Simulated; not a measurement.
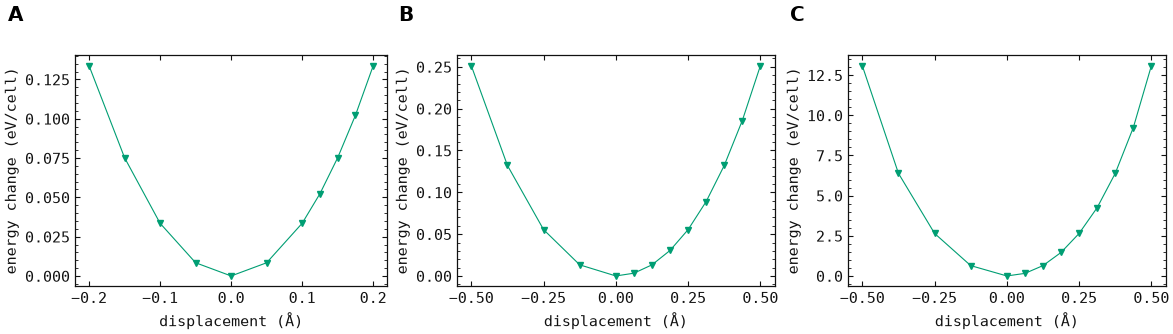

Each panel shows the energy change against displacement for one of these solids: BN, P6_3/mmc (No. 194), 9.0 Å³/atom, moved element N, direction [-0.86603, -0.5, 0.0]; BaS, Fm-3m (No. 225), 32.6 Å³/atom, moved element S, direction [0.70711, -0.70711, 0.0]; TeRh, P6_3/mmc (No. 194), 19.5 Å³/atom, moved element Te, direction [0.0, 0.0, 1.0].

Computed with an electronic-structure code: all atoms of one element of a crystal moved along a line, all else fixed, by plane-wave density functional theory with PAW datasets, free energies less that of the undisturbed cell, pressure positive in compression; scalar-relativistic. Level: LDA, no spin polarisation.

Q: Which panel belongs to which solid?

A: A is TeRh (energy change from 0.0000 eV/cell to 0.1337 eV/cell); B is BaS (energy change from 0.0000 eV/cell to 0.2513 eV/cell); C is BN (energy change from 0.0 eV/cell to 13.1 eV/cell).

For BN, limits of the calculation: atoms far too close at some points of the scan; reference crystal is not relaxed.

For BaS, limits of the calculation: reference crystal is not relaxed.

For TeRh, limits of the calculation: reference crystal is not relaxed.

Run times: 25 of the runs behind this (LDA single point; inputs of 2 to 4 atoms) needed 0.6 to 13 s of wall time each (median 7.6 s), on 1 to 2 threads of Intel Xeon 6975P-C (Granite Rapids), where recorded. Some hosts were shared, and the program was a development build.
